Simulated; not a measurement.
# TiC$_{63}$: single-point calculation (part 3 of 3)

Continued. System: TiC$_{63}$ (defect cell, 64 atoms in the cell). Method: DFT PBE, scalar-relativistic, plane waves, PAW, spin-polarised; cutoff 420 eV, 3×3×3 k-mesh, Gaussian smearing of 0.05 eV, collinear spins. The structure derives from an entry of the Crystallography Open Database.

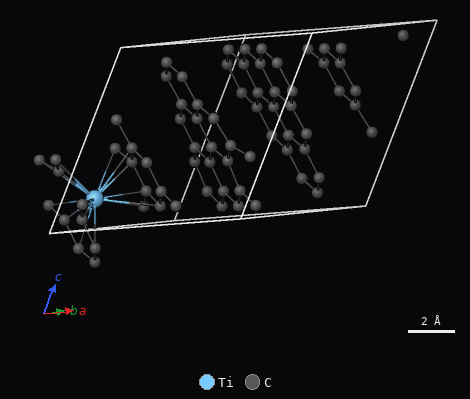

Figure 1. The structure (ball-and-stick view of the cell of the calculation, seen at an oblique angle; bonded neighbours outside the cell are drawn too). An atom can appear more than once, as a periodic image.

**Remarks**

The program warns: starting moments were lost or changed.

The run behind this (64 atoms in its input) needed 16 min of wall time on 4 threads of Arm Neoverse N1, with a peak memory of 3.7 GiB. The host was shared, and the program was a development build.
